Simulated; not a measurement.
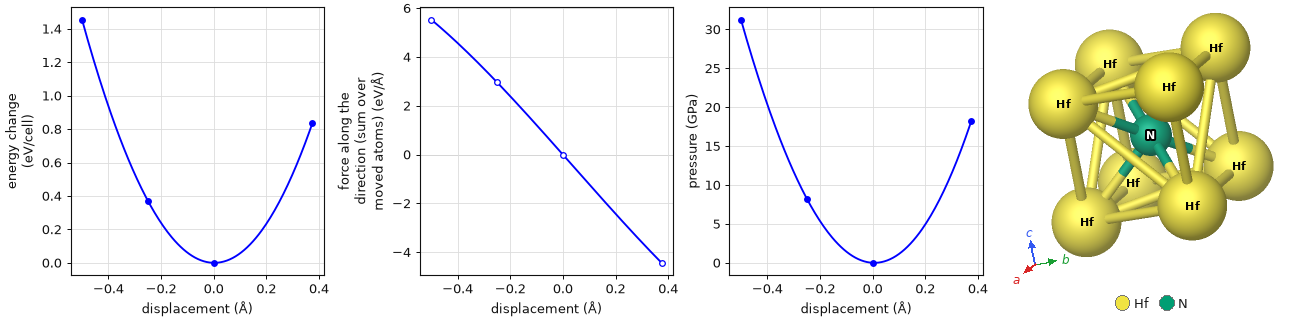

The plot gives the computed energy change, force along the direction (sum over moved atoms) and pressure against displacement for HfN, space group Fm-3m (No. 225). The cell is drawn beside the plot.

Starting cell:
```
CELL_PARAMETERS angstrom
0.00000 2.25078 2.25078
2.25078 0.00000 2.25078
2.25078 2.25078 0.00000
ATOMIC_POSITIONS crystal
Hf 0.00000 0.00000 0.00000
N 0.50000 0.50000 0.50000
```

Computed with an electronic-structure code: all atoms of one element of a crystal moved along a line, all else fixed, by plane-wave density functional theory with PAW datasets, free energies less that of the undisturbed cell, pressure positive in compression; scalar-relativistic. Level: PBEsol, no spin polarisation.

wave cutoff 420 eV; k mesh 22×22×22; occupations Gaussian; smearing width 0.15 eV; k shift (0, 0, 0) (mesh steps); start relaxed; moved element Hf; direction (0.7071, 0.7071, 0) (Cartesian unit vector).

Is the given structure stable along this path?

Answer. Yes: the energy rises on both sides of the starting structure, which is therefore a minimum along this path.

Read off the course of the force along the direction (sum over moved atoms).

Answer. It falls from 5.53 eV/Å at displacement −0.500 Å to −4.44 eV/Å at 0.375 Å, and changes sign near 0.00 Å.

Read off the course of the pressure.

Answer. It goes from 31.3 GPa at displacement −0.500 Å to 18.2 GPa at 0.375 Å, not monotonically, with a low of 0.0 GPa at 0.000 Å.

Note: no spin polarisation, a magnetic state may lie lower.

Timing: 4 of the runs behind this (PBEsol single point; inputs of 2 atoms) took 12 s to 2.3 min of wall time each, on 1 to 2 threads of AMD EPYC (Zen 3) or Intel Xeon at 2.5 GHz (Skylake/Cascade Lake). Launch command of the longest: `dft run input.yaml --threads 1 --pin off --max-ram 2560MiB --backend cpu --events-out ev --progress --plain --runs-dir out`. The hosts were shared, so the times are rough. The program was a development build.
